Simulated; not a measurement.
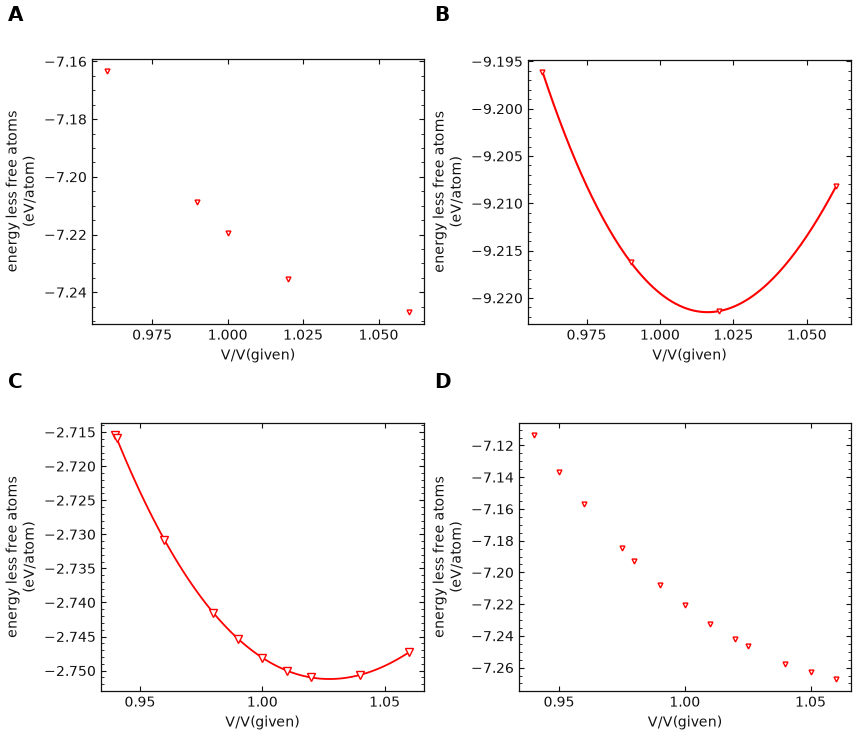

Each panel shows the energy less free atoms against V/V(given) for one of these solids: AlN, Fm-3m (No. 225), 7.7 Å³/atom; C, Fmmm (No. 69), 8.7 Å³/atom; CdSe, F-43m (No. 216), 28.9 Å³/atom; MoS₂, P6_3/mmc (No. 194), 17.7 Å³/atom.

Method: periodic Kohn-Sham DFT of a crystal at fixed atoms, scaled to the stated factor times the given cell; pressure positive in compression, energy less spherical unpolarised free atoms. Level: PBE.

### Match the panels to the solids.

A is MoS₂ (energy less free atoms from −7.2469 eV/atom to −7.1633 eV/atom); B is C (energy less free atoms from −9.2214 eV/atom to −9.1961 eV/atom); C is CdSe (energy less free atoms from −2.7510 eV/atom to −2.7155 eV/atom, V0 29.74 Å³/atom, B0 44.8 GPa); D is AlN (energy less free atoms from −7.2672 eV/atom to −7.1136 eV/atom).

For AlN, limits of the calculation: the volumes run don't bracket the minimum of the energy, so any equilibrium value is extrapolated.

For C, limits of the calculation: small gap, it may come from the mesh; the atomic fractions, and in a volume scan the shape, are frozen while scaling, which makes layered, chain and framework solids too stiff.

For MoS₂, limits of the calculation: the atomic fractions, and in a volume scan the shape, are frozen while scaling, which makes layered, chain and framework solids too stiff.

Timing: 32 timed runs behind this (inputs of 2 to 6 atoms) took 2.4 to 58 s of wall time each (median 23 s), on 1 to 2 threads of Arm Neoverse V1 or Intel Xeon 6975P-C (Granite Rapids). Launch command of the longest: `dft run input.yaml --threads 1 --pin off --max-ram 3072MiB --backend cpu --events-out ev --progress --plain --runs-dir out`. The hosts were shared, and the program was a development build.
